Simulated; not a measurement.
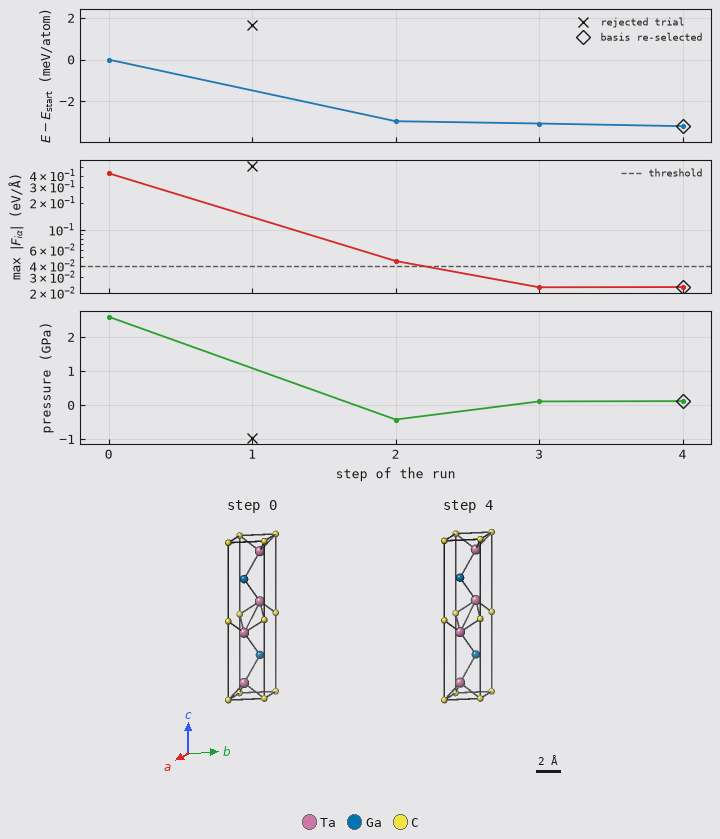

First and last geometry of a relaxation of a crystal of Ta2GaC (set up in P6_3/mmc) (coarse preliminary run), with the history of the run. Style: ball-and-stick. Shown: the cell of the calculation, from a free direction.

These are results of DFT PBE, scalar-relativistic, plane waves, PAW, not measurements. Settings: plane-wave cutoff 420 eV; k-point mesh 6 × 6 × 2; occupations gaussian; smearing width 0.1 eV; no spin polarisation; cell and atoms relaxed; force threshold 0.04 eV/Å; at most 70 steps.

**What do the curves and the structures tell?**

It converged. Over 2 accepted moves (4 points after the start) the energy falls by 3.2 meV per atom. The largest force component goes from 0.42 to 0.023 eV/Å. The pressure goes from 2.60 to 0.12 GPa. The line search rejected the trial step at point 1 of the run, counted from 0. At 1 point the geometry stayed and the basis and grid were re-selected for the new cell (energy shift of 0.1 meV per atom at most each time). The largest moves relative to the cell, 0.009 Å, are those of Ta atoms. C and Ga stay in place. The volume changes by +0.8 %, with a = b 3.111 → 3.105 Å (−0.2 %), c 13.563 → 13.726 Å (+1.2 %). Near-neighbour distances that change, for instance: Ta–Ta 3.044 → 3.080 Å, Ga–Ta 2.811 → 2.822 Å, C–Ta 2.176 → 2.187 Å, Ta–Ta 3.111 → 3.105 Å. The space group stays P6_3/mmc (No. 194). The run took 18 s on 1 thread of Intel(R) Xeon(R) 6975P-C (Granite Rapids), with other jobs on the host, peak memory 0.5 GiB.
